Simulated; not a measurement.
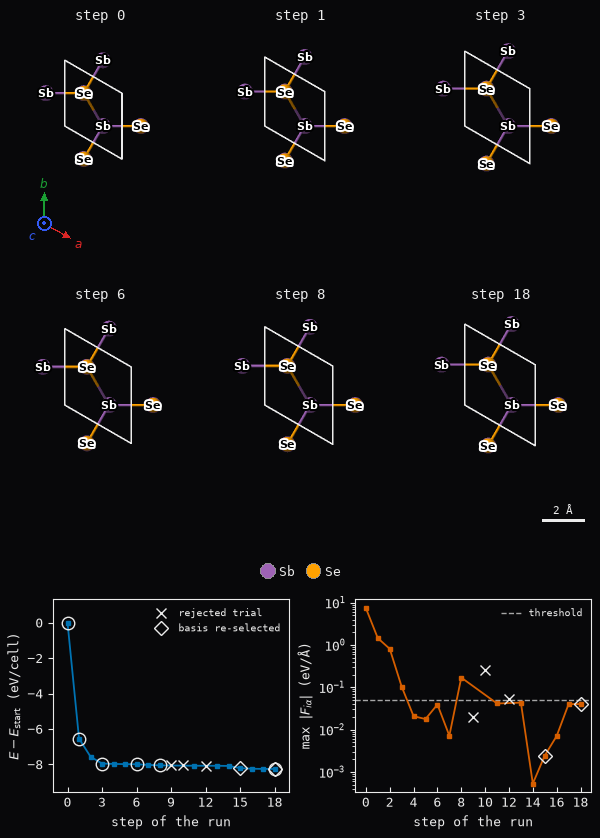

Frames of a relaxation of solid SbSe₂ (a generated structure, set up in P6_3/mmc) (coarse preliminary run), marked on the history of the run. The picture is a ball-and-stick view of the cell of the calculation, seen along the c axis.

Case: W → Sb on all its sites, cell and atoms relaxed.

The calculation used an electronic-structure code, DFT PBEsol, scalar-relativistic, plane waves, PAW. Set-up: plane-wave cutoff 420 eV; k-point mesh 6 × 6 × 2; occupations gaussian; smearing width 0.1 eV; no spin polarisation; cell and atoms relaxed; force threshold 0.05 eV/Å; at most 60 steps.

What happens along the run?

Answer. The largest moves relative to the cell, 0.31 Å, are those of Se atoms. Sb stays in place. The volume changes by +37.0 %, with a = b 3.144 → 3.867 Å (+23.0 %), c 12.711 → 11.509 Å (−9.5 %). Some distances before and after: Se–Se 3.144 → 3.867 Å, Se–Se 3.624 → 3.143 Å, Sb–Se 2.426 → 2.850 Å, Se–Se 3.219 → 3.542 Å. Bond angles that change, for instance: Se–Sb–Se 83.1° → 76.8°, Se–Sb–Se 80.8° → 85.4°, Sb–Se–Sb 80.8° → 85.4°. The space group stays P6_3/mmc (No. 194). The energy falls by 8.254 eV per cell of the calculation in 13 accepted moves (18 points after the start). The largest force component goes from 7.4 to 0.04 eV/Å. The pressure goes from 63.46 to 0.02 GPa. The line search rejected the trial steps at points 9, 10, 12 of the run, counted from 0. At 2 points the geometry stayed and the basis and grid were re-selected for the new cell (energy shift of 0.123 eV per cell of the calculation at most each time). Energy changes below include the shifts from bases selected anew. From step 0 to 1: Se atoms move most (0.17 Å), volume +15.0 %, energy −6.538 eV per cell of the calculation. From step 1 to 3: Se atoms move most (0.02 Å), volume +20.0 %, energy −1.412 eV per cell of the calculation. From step 3 to 6: Se atoms move most (0.04 Å), volume +0.9 %, energy −41.1 meV per cell of the calculation. From step 6 to 8: Se atoms move most (0.10 Å), volume −4.0 %, energy −63.0 meV per cell of the calculation. From step 8 to 18: Se atoms move most (0.05 Å), volume +2.5 %, energy −0.201 eV per cell of the calculation.

```json
{"step": "0", "E − E(0), meV/atom": "0.00", "largest force component, eV/Å": "7.4304", "pressure, GPa": "63.46", "volume, Å³/atom": "18.139", "note": ""}
{"step": "1", "E − E(0), meV/atom": "-1089.60", "largest force component, eV/Å": "1.4524", "pressure, GPa": "18.20", "volume, Å³/atom": "20.861", "note": ""}
{"step": "2", "E − E(0), meV/atom": "-1260.55", "largest force component, eV/Å": "0.8122", "pressure, GPa": "8.52", "volume, Å³/atom": "23.118", "note": ""}
{"step": "3", "E − E(0), meV/atom": "-1324.91", "largest force component, eV/Å": "0.1040", "pressure, GPa": "1.53", "volume, Å³/atom": "25.042", "note": ""}
{"step": "4", "E − E(0), meV/atom": "-1328.68", "largest force component, eV/Å": "0.0208", "pressure, GPa": "0.05", "volume, Å³/atom": "25.552", "note": ""}
{"step": "5", "E − E(0), meV/atom": "-1330.29", "largest force component, eV/Å": "0.0178", "pressure, GPa": "-0.21", "volume, Å³/atom": "25.385", "note": ""}
{"step": "6", "E − E(0), meV/atom": "-1331.76", "largest force component, eV/Å": "0.0393", "pressure, GPa": "-0.24", "volume, Å³/atom": "25.255", "note": ""}
{"step": "7", "E − E(0), meV/atom": "-1337.61", "largest force component, eV/Å": "0.0072", "pressure, GPa": "0.00", "volume, Å³/atom": "24.725", "note": ""}
{"step": "8", "E − E(0), meV/atom": "-1342.26", "largest force component, eV/Å": "0.1699", "pressure, GPa": "0.61", "volume, Å³/atom": "24.236", "note": ""}
{"step": "9", "E − E(0), meV/atom": "-1342.29", "largest force component, eV/Å": "0.0201", "pressure, GPa": "1.12", "volume, Å³/atom": "23.702", "note": "rejected"}
{"step": "10", "E − E(0), meV/atom": "-1340.89", "largest force component, eV/Å": "0.2566", "pressure, GPa": "-1.51", "volume, Å³/atom": "24.381", "note": "rejected"}
{"step": "11", "E − E(0), meV/atom": "-1345.56", "largest force component, eV/Å": "0.0415", "pressure, GPa": "-0.19", "volume, Å³/atom": "24.239", "note": ""}
{"step": "12", "E − E(0), meV/atom": "-1345.55", "largest force component, eV/Å": "0.0522", "pressure, GPa": "0.64", "volume, Å³/atom": "23.956", "note": "rejected"}
{"step": "13", "E − E(0), meV/atom": "-1345.95", "largest force component, eV/Å": "0.0435", "pressure, GPa": "-0.11", "volume, Å³/atom": "24.203", "note": ""}
{"step": "14", "E − E(0), meV/atom": "-1347.33", "largest force component, eV/Å": "0.0005", "pressure, GPa": "0.02", "volume, Å³/atom": "24.068", "note": ""}
{"step": "15", "E − E(0), meV/atom": "-1367.82", "largest force component, eV/Å": "0.0024", "pressure, GPa": "1.51", "volume, Å³/atom": "24.068", "note": "same geometry, new basis"}
{"step": "16", "E − E(0), meV/atom": "-1373.73", "largest force component, eV/Å": "0.0071", "pressure, GPa": "0.79", "volume, Å³/atom": "24.419", "note": ""}
{"step": "17", "E − E(0), meV/atom": "-1375.58", "largest force component, eV/Å": "0.0401", "pressure, GPa": "0.03", "volume, Å³/atom": "24.846", "note": ""}
{"step": "18", "E − E(0), meV/atom": "-1375.70", "largest force component, eV/Å": "0.0402", "pressure, GPa": "0.02", "volume, Å³/atom": "24.846", "note": "same geometry, new basis"}
```

Limits of the set-up: without a dispersion correction the spacing of layers or molecules that only dispersion holds together is unreliable.

Cost: the PBEsol cell relaxation behind this (6 atoms in its input) needed 87 s on one thread of Intel Xeon Platinum 8488C (Sapphire Rapids), with a peak memory of 0.52 GiB. Launch command: `dft run input.yaml --threads 1 --pin off --max-ram 2560MiB --backend cpu --events-out ev --progress --plain --runs-dir out`. The host was shared, and the program was a development build.
